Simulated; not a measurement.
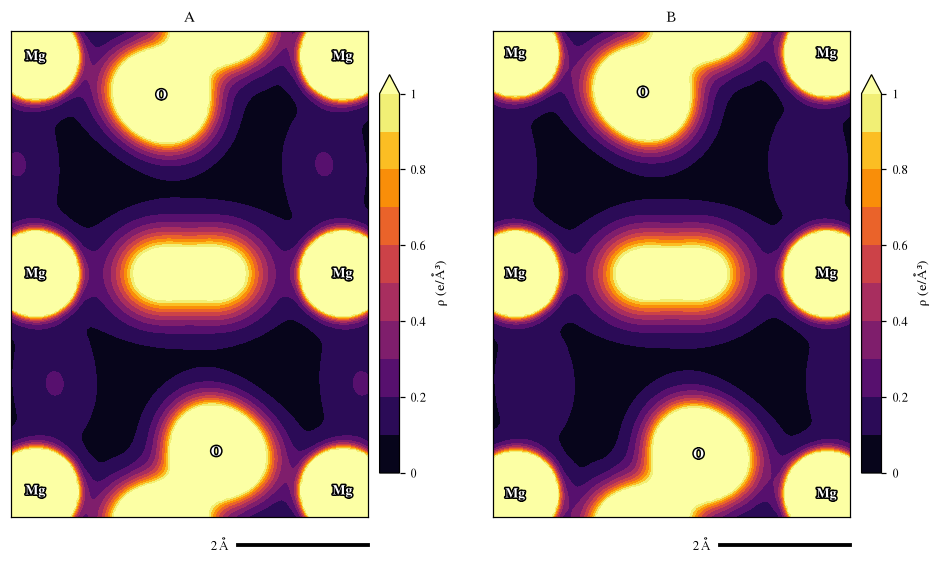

MgO2. The valence pseudo-density of two cells that differ in size, on the (110) plane of each (indices in the axes of the calculation cell), at one length scale and on one colour scale; one has 8.8 and the other 9.2 Å³ an atom.

Theory: Kohn-Sham DFT of a periodic cell, BLYP with D3(BJ), built-in PAW.

In a PAW calculation such maps are meaningful between the atoms, not at the nuclei.

**Which is the denser cell? Describe the effect of the change.**

Panel A is the smaller cell, by 4 % in volume. From the larger cell to the smaller, the shortest Mg–O contact goes from 2.06 to 2.03 Å, and the density at its midpoint from 0.37 to 0.4 e/Å³; the pressure goes from 5 to 13 GPa; the Kohn–Sham gap goes from 4.2 eV to 4.5 eV.

Of two timed runs behind this (BLYP+D3(BJ) single point; inputs of 12 atoms), the shorter took 4.8 s of wall time and the longer 5.7 s, on 2 threads of Arm Neoverse V1. The hosts were shared, and the program was a development build.
